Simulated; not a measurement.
**Ti: density, localisation and related maps**

The calculation's input:

```
crystal:
  lattice:
    - [4.5673748306, 0.0228368742, 0.0]
    - [-2.2639101021, 3.9440441948, 0.0]
    - [0.0, 0.0, 2.82624427]
  atoms:
    - { symbol: Ti, position: [0.6666666667, 0.3333333333, 0.5] }
    - { symbol: Ti, position: [0.3333333333, 0.6666666667, 0.5] }
    - { symbol: Ti, position: [0.0, 0.0, 0.0] }
hamiltonian:
  xc: pbesol
  pseudopotentials: { kind: paw }
kpoints:
  mp_grid: { grid: [6, 6, 8] }
scf:
  occupations: { method: fermi_dirac, width: 0.05 }
output:
  forces: true
  stress: true
  eigenvalues: true
  write_density: true
  write_potential: true
  elf: true
  volumetric_format: npy
relax:
  f_tol: 0.01
  max_steps: 40
```

Run with:

```sh
dft run input.yaml --threads 2 --pin off --max-ram 5632MiB --backend cpu --events-out ev --progress --plain --runs-dir out
```

Below, planes, directions and counts refer to the standardised cell (a = 4.59 Å, b = 7.88 Å, c = 2.83 Å, α = 90.00°, β = 90.00°, γ = 90.29°).

The fields are those of the run's last geometry, not of the input's.

Space group P2/m; a cell that goes back to a database of computed crystals (as listed there, or changed since), not necessarily the ambient phase; computed pressure about −4 GPa in this cell.

The calculation used an electronic-structure code, Kohn-Sham DFT of a periodic cell, PBEsol, built-in PAW.

Core electrons are frozen (PAW), and the valence fields are smoothed inside the atomic spheres.

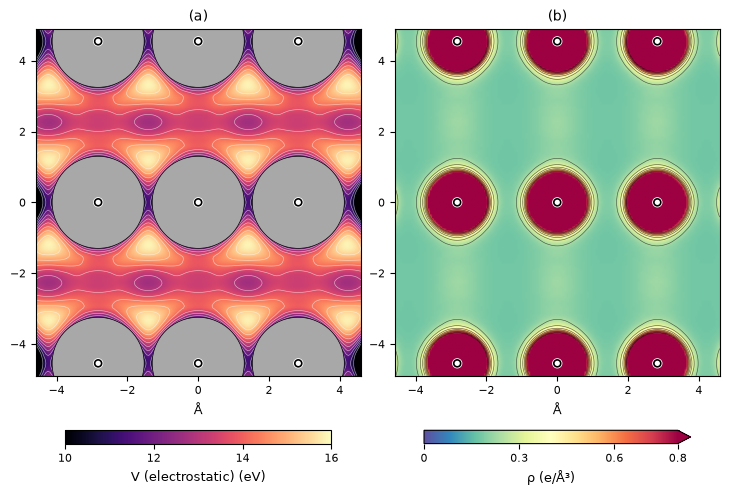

Figure 1. (a) electrostatic potential (local pseudopotential plus Hartree) felt by an electron; (b) valence charge density (pseudo) on the (11̄0) plane of the standardised cell. Circles mark the nuclei in the plane (Ti). Grey discs cover the atomic cores in the potential map.

Q: Read the bonding off the picture.

A: Atoms in the plane: Ti.
Ti–Ti (2.83 Å): the density is about 0.19 e/Å³ at the midpoint.
Between the atoms the lowest density in this plane is 0.17 e/Å³.
Outside the cores the potential energy rises away from the atoms and is highest about 1.7 Å from the nearest atoms; its zero is arbitrary.

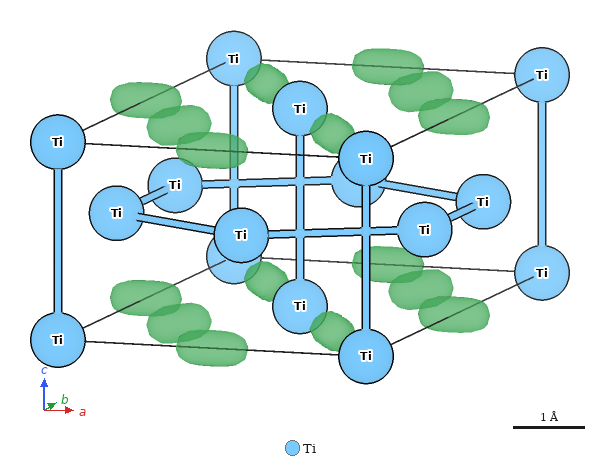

Figure 2. Isosurface of the electron localisation function at 0.7 (green), seen at an oblique angle. Only the valence region is drawn (cores and ρ < 0.01 e/Å³ removed). Sticks mark near contacts.

Q: Where are the electrons localised?

A: The ELF exceeds this value in six pockets between the atoms, centred on no nucleus (multi-centre or interstitial), counted in one cell of 6 atoms. Regions shared between cells count once. There are no localised bonds or lone pairs at this value.


Ti–Ti (2.63 Å): the ELF is about 0.10 at the midpoint (no shared electron pair shows on this line). Ti–Ti (2.83 Å): the ELF is about 0.20 at the midpoint (no localised pair shows between them).

Q: Metal or insulator at this level of theory?

A: It is metallic or semimetallic at this level of theory: no gap opens.

Run time: the PBEsol relaxation behind this (3 atoms in its input) took 8.2 s of wall time on 2 threads of Arm Neoverse V1, with a peak memory of 0.39 GiB. The host was shared, so the time is rough. The program was a development build.
